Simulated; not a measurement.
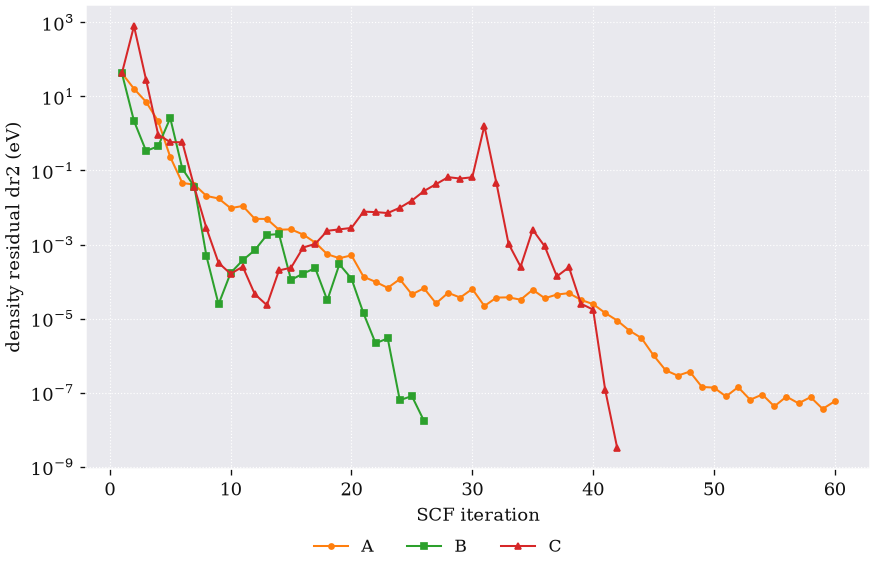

Convergence of one system under several settings.
- system: TiCo₂ (Fd-3m, 6 atoms in the cell)
- method: unnamed code, DFT PBE, scalar-relativistic, plane waves, PAW; cutoff 420 eV, 10×10×10 k-mesh, Gaussian smearing of 0.1 eV, collinear spins

**Match the curves to the settings.**
1. mixing beta: 0.8
2. mixing history: 1 steps
3. preconditioner: ldos

A is 2 (mixing history: 1 steps): it was cut off by the time limit at iteration 60 (a stall).
B is 3 (preconditioner: ldos): it converged in 26 iterations.
C is 1 (mixing beta: 0.8): it converged in 42 iterations.

Run times: 3 timed runs behind this (inputs of 6 atoms; 1 unconverged or failed) lasted 85 s to 2.1 min of wall time each, on one thread of Arm Neoverse V1. The hosts were shared with other jobs. The program was a development build.
